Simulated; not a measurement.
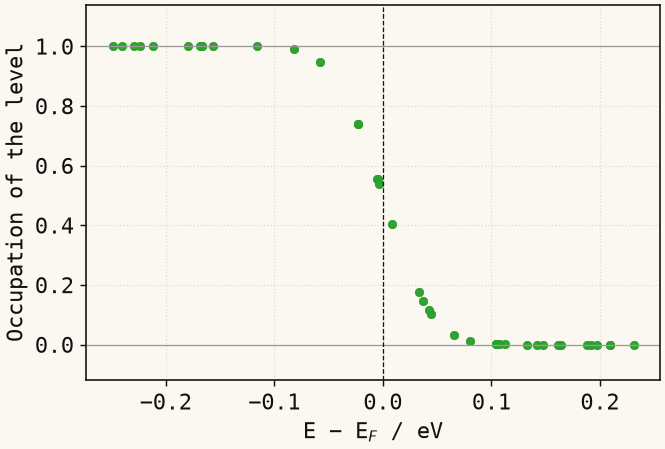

Occupations of the one-electron levels of the k mesh against their energy, from a run on B₂Ru, space group Pmmn (No. 59), 6 atoms in the cell, with the program.

**Name the smearing function and its width.**

Gaussian smearing with a width of 0.05 eV. The occupations stay between 0 and 1 and die off fast, as an error function; the slope at the Fermi level is 1/(√π × width).

Time and hardware: the run behind this (6 atoms in its input) took 18 s of wall time on 4 threads of Arm Neoverse V2, with a peak memory of 0.76 GiB. The host was shared with other jobs. The program was a development build.
